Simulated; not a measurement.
Structure data:

```xyz
26
Lattice="6.5590 0.0000 0.0000 0.0000 5.2931 0.0000 0.0000 0.0000 24.6269" Properties=species:S:1:pos:R:3 pbc="T T T"
Zn    3.2795    5.2852    8.2391
Zn    0.0000    5.2852    8.2391
O     3.2795    3.2786    8.2391
O     0.0000    3.2786    8.2391
Zn    4.9192    2.6386    9.1858
Zn    1.6397    2.6386    9.1858
O     4.9192    0.6320    9.1858
O     1.6397    0.6320    9.1858
Zn    4.9192    5.2852   11.0792
Zn    1.6397    5.2852   11.0792
O     4.9192    3.2786   11.0792
O     1.6397    3.2786   11.0792
Zn    0.0132    2.6417   11.9946
Zn    3.2663    2.6417   11.9946
O     0.0076    0.6329   12.0045
O     3.2718    0.6329   12.0044
Zn    6.5028    5.2789   13.9348
Zn    3.3351    5.2790   13.9349
O     0.0262    3.2899   13.9083
O     3.2533    3.2899   13.9082
Zn    1.6400    2.6943   14.9839
Zn    4.9192    2.5222   14.5309
O     1.6395    0.6987   14.8546
O     4.9190    0.6644   14.7907
F     1.6395    3.9581   16.3878
H     1.6395    0.0947   15.6724
```

### What does this file describe?

It has the composition Zn₁₂HO₁₂F. In the cell are 12 Zn, 1 H, 12 O, 1 F, which makes 1 formula unit. F bonds to one Zn at 1.89 Å. H is coordinated by one O at 1.02 Å. The numbers of neighbours within bonding distance are Zn 3 to 4 (mean 3.8) and O 3 to 4 (mean 3.8). The contacts within bonding distance build Zn12HO12F layers parallel to (001).

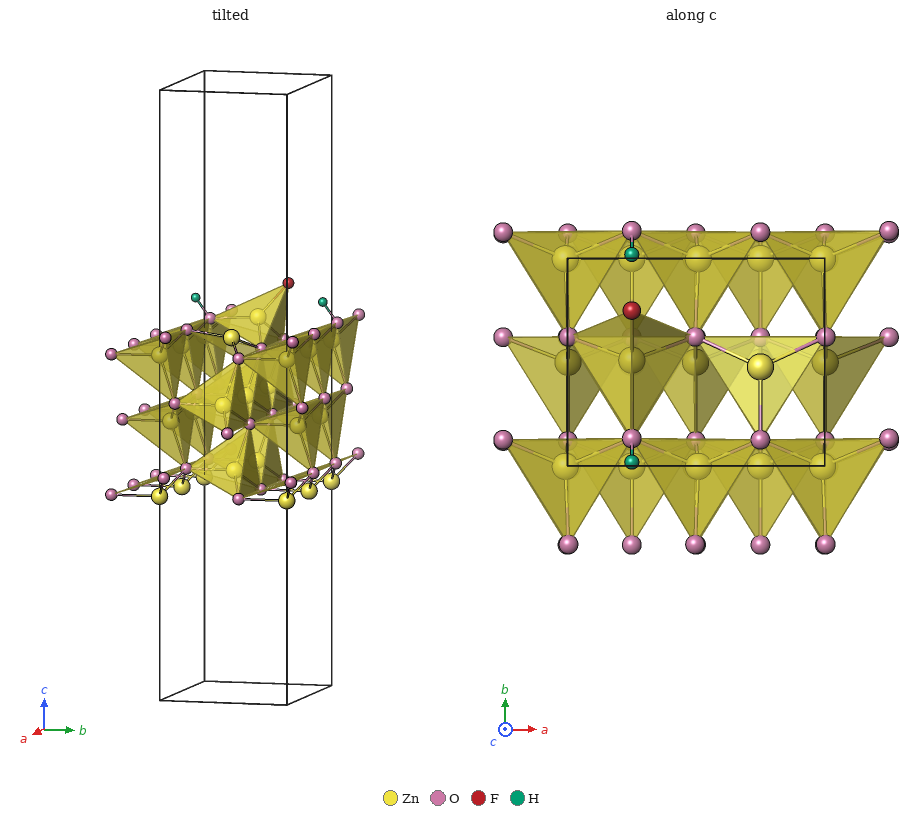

A polyhedral picture of a crystal structure, seen slightly off an axis and along the c axis. The lines enclose the simulation cell; boundary atoms appear with their images. A few atoms beyond the faces are included.

Provenance: a structure based on an entry of the Crystallography Open Database, from which, or from its relaxed cell, a slab was cut and an adsorbate added. The atoms were relaxed in a fixed cell with DFT PBE, scalar-relativistic, plane waves, PAW, but for twelve held in place.

Some atoms or directions were held in place while the rest relaxed, and force components of up to 1.4 eV/Å remain.

Cost: a run of the PBE relaxation behind this (26 atoms in its input) needed 13 min on 4 threads of Arm Neoverse V2, with a peak memory of 2.5 GiB. Command: `dft run input.yaml --threads 4 --pin off --max-ram 10240MiB --backend cpu --events-out ev --progress --plain --runs-dir out`. The host was shared, so the time is rough. The program was a development build.
